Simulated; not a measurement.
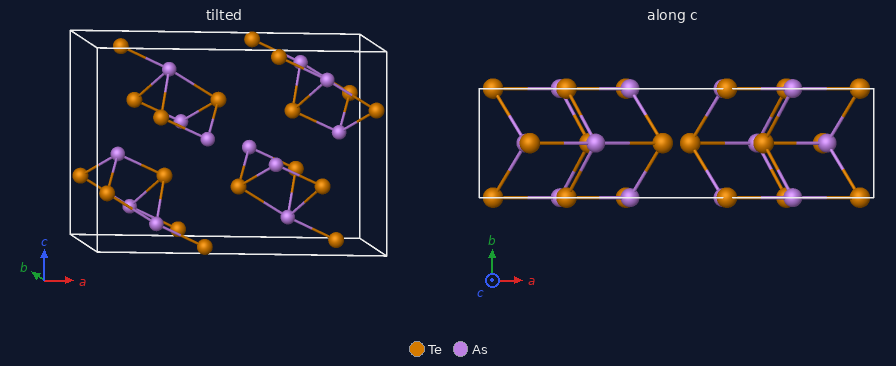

Ball-and-stick representation of a periodic structure, projected slightly off an axis and along the c axis. The conventional unit cell is outlined; an atom on or near a face, edge or corner is repeated at each equivalent position.

Te₃As₂, space group C2/m (No. 12), a = 14.600 Å, b = 4.024 Å, c = 9.973 Å, α = 90.00°, β = 94.87°, γ = 90.00°. Origin of the cell: a structure as deposited in the Crystallography Open Database. Earlier steps of the study may have refined or changed the cell and positions. It was the input of a calculation with the program.

This one geometry was computed with an electronic-structure code (DFT, plane waves, PAW) at five levels of theory: HSE06, PBE, r2SCAN, PBE0 and LDA.

> Which level gives the highest pressure at this volume, and what does that say about its equilibrium volume?

Highest: PBE (1.7 GPa), which points to the largest equilibrium volume. Lowest, with the smallest volume: LDA (-2.2 GPa). Levels within 0.5 GPa of each other can't be told apart.

> How does the band gap change with the level of theory?

LDA: a gap of 0.40 eV, indirect; PBE: a gap of 0.42 eV, indirect; r2SCAN: a gap of 0.54 eV, indirect; HSE06: a gap of 0.77 eV, indirect; PBE0: a gap of 1.24 eV, indirect.

> Collect the results in a table.

| level | cutoff (eV) | k-mesh of the run's cell | gap (eV) | pressure (GPa) |
| --- | --- | --- | --- | --- |
| HSE06 | 420 | 4×4×2 | 0.77 | -0.3 |
| PBE | 420 | 6×6×4 | 0.42 | 1.7 |
| r2SCAN | 500 | 6×6×4 | 0.54 | 0.9 |
| PBE0 | 420 | 4×4×2 | 1.24 | -0.3 |
| LDA | 420 | 6×6×4 | 0.40 | -2.2 |

Gaps are taken on the k-mesh, the band path or extra points of each run.

Wall time of the runs with 10 atoms in the input: LDA single point, 19 s; PBE band structure, 21 s; r2SCAN single point, 30 s; HSE06 single point, 5.7 min; PBE0 single point, 6.3 min. They ran on 4 threads of Intel Xeon Platinum 8488C (Sapphire Rapids). Launch command: `dft run input.yaml --threads 4 --pin off --max-ram 7372MiB --backend cpu --events-out ev --progress --plain --runs-dir out`. This isn't a like-for-like benchmark. The hosts were shared, and the program was a development build.
